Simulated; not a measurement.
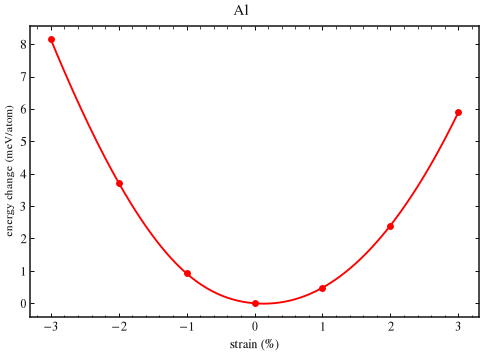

The picture above shows the energy change against strain for Al, space group P6_3/mmc (No. 194).

Structure:
```yaml
crystal:
  lattice:
    - [2.81478, 0.00000, 0.00000]
    - [-1.40739, 2.43767, 0.00000]
    - [0.00000, 0.00000, 9.24180]
  atoms:
    - { symbol: Al, position: [0.00000, 0.00000, 0.00000] }
    - { symbol: Al, position: [0.33333, 0.66667, 0.25000] }
    - { symbol: Al, position: [0.00000, 0.00000, 0.50000] }
    - { symbol: Al, position: [0.66667, 0.33333, 0.75000] }
```

Method: energy, stress and cell of a relaxed crystal along a series of strains, atoms and what the cell freedom names relaxed within the symmetry; stress is positive in compression; plane waves with PAW datasets, Γ-centred k mesh; energies extrapolated to zero smearing. Level: PBE with D3(BJ), no spin polarisation.

wave cutoff 420 eV; k mesh 21×21×6; occupations Gaussian; smearing width 0.1 eV; strain kind stretch along c with a and b held; cell freedom cell held, only c stretched.

From this curve and the settings, what does the calculation give for the c/a, stress xx and stress zz at the same points?

The c/a rises from 3.1848 at strain −3 % to 3.3818 at 3 %. The stress xx falls from 1.56 GPa at strain −3 % to −1.27 GPa at 3 %, and changes sign near 0 %. The stress zz falls from 5.29 GPa at strain −3 % to −4.10 GPa at 3 %, and changes sign near 0 %.

```json
{"strain (%)": "-3", "c/a": "3.1848", "stress xx (GPa)": "1.56", "stress zz (GPa)": "5.29"}
{"strain (%)": "-2", "c/a": "3.2176", "stress xx (GPa)": "0.86", "stress zz (GPa)": "3.66"}
{"strain (%)": "-1", "c/a": "3.2505", "stress xx (GPa)": "0.36", "stress zz (GPa)": "1.84"}
{"strain (%)": "0", "c/a": "3.2833", "stress xx (GPa)": "-0.13", "stress zz (GPa)": "0.19"}
{"strain (%)": "1", "c/a": "3.3161", "stress xx (GPa)": "-0.63", "stress zz (GPa)": "-1.21"}
{"strain (%)": "2", "c/a": "3.3490", "stress xx (GPa)": "-0.94", "stress zz (GPa)": "-2.77"}
{"strain (%)": "3", "c/a": "3.3818", "stress xx (GPa)": "-1.27", "stress zz (GPa)": "-4.10"}
```

Keep in mind: given cell holds a small stress on this mesh.

Time and hardware: 7 timed runs behind this (PBE+D3(BJ) single point; inputs of 4 atoms) took 10 to 13 s of wall time each (median 11 s), on one thread of Arm Neoverse V2. Launch command: `dft run input.yaml --threads 1 --pin off --max-ram 2560MiB --backend cpu --events-out ev --progress --plain --runs-dir out`. The hosts were shared, so the times are rough. The program was a development build.
